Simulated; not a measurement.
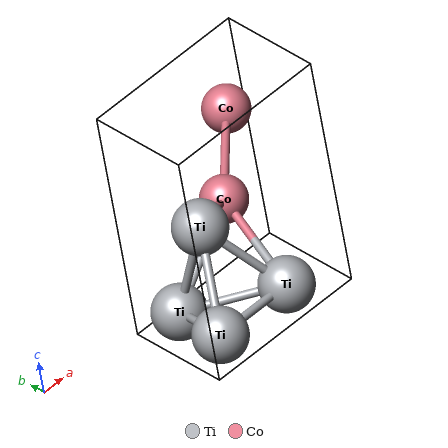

System: Ti₂Co, space group Fd-3m (No. 227). The picture shows the cell.

Starting cell:
```yaml
crystal:
  lattice:
    - [0.00000, 3.48951, 3.48951]
    - [3.48951, 0.00000, 3.48951]
    - [3.48951, 3.48951, 0.00000]
  atoms:
    - { symbol: Ti, position: [0.12500, 0.12500, 0.12500] }
    - { symbol: Ti, position: [0.62500, 0.12500, 0.12500] }
    - { symbol: Ti, position: [0.12500, 0.12500, 0.62500] }
    - { symbol: Ti, position: [0.12500, 0.62500, 0.12500] }
    - { symbol: Co, position: [0.50000, 0.50000, 0.50000] }
    - { symbol: Co, position: [0.75000, 0.75000, 0.75000] }
```

Displacement pattern for amplitude 1 (x, y, z for each atom, in the order of the cell):
```json
{"atom": "Ti1", "x": "0.00", "y": "0.41", "z": "-0.41"}
{"atom": "Ti2", "x": "0.00", "y": "0.41", "z": "-0.41"}
{"atom": "Ti3", "x": "0.82", "y": "-0.41", "z": "0.41"}
{"atom": "Ti4", "x": "-0.82", "y": "-0.41", "z": "0.41"}
{"atom": "Co5", "x": "0.00", "y": "0.00", "z": "0.00"}
{"atom": "Co6", "x": "0.00", "y": "0.00", "z": "0.00"}
```

How it was computed, with an electronic-structure code: a normal mode of the cell frozen into a crystal at growing amplitude, by plane-wave density functional theory with PAW datasets, free energies less that of the undisturbed cell; scalar-relativistic. Level: PBEsol, collinear spin.

wave cutoff 420 eV; k mesh 12×12×12; occupations Gaussian; smearing width 0.15 eV; k shift (0, 0, 0) (mesh steps); start relaxed.

Predict the energy change and force along the mode against mode amplitude. The mode amplitude takes the values −0.260, −0.130, 0.000, 0.195 Å.

The energy falls on both sides, so the starting structure is a maximum along this path and is unstable to this distortion. The energy change is −353.9 meV/cell at mode amplitude −0.260 Å and −192.1 meV/cell at 0.195 Å; the lowest computed point is at mode amplitude −0.260 Å (−353.9 meV/cell), at the edge of the range, so the minimum may lie beyond it; the curve passes over a maximum at 0.000 Å (0.0 meV/cell). The force along the mode rises from −2.90 eV/Å at mode amplitude −0.260 Å to 2.08 eV/Å at 0.195 Å, and changes sign near 0.00 Å.

```csv
"mode amplitude, largest move (Å)",energy change (meV/cell),force along the mode (eV/Å)
-0.260,-353.9,-2.90
-0.130,-82.3,-1.31
0.000,0.0,0.00
0.195,-192.1,2.08
```

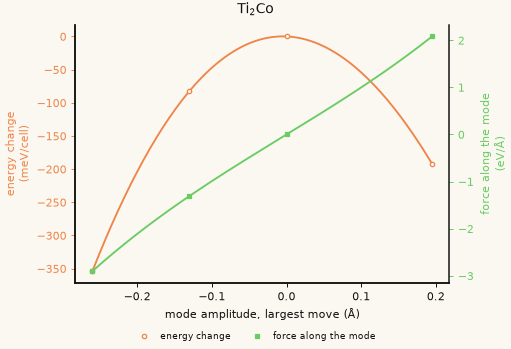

Keep in mind: state may not be the lowest.

Time and hardware: 4 of the runs behind this (PBEsol single point; inputs of 6 atoms) took 80 s to 2.5 min of wall time each, on 1 to 2 threads of Arm Neoverse V2 or Intel Xeon 6975P-C (Granite Rapids). Launch command of the longest: `dft run input.yaml --threads 2 --pin off --max-ram 5120MiB --backend cpu --events-out ev --progress --plain --runs-dir out`. The hosts were shared, and the program was a development build.
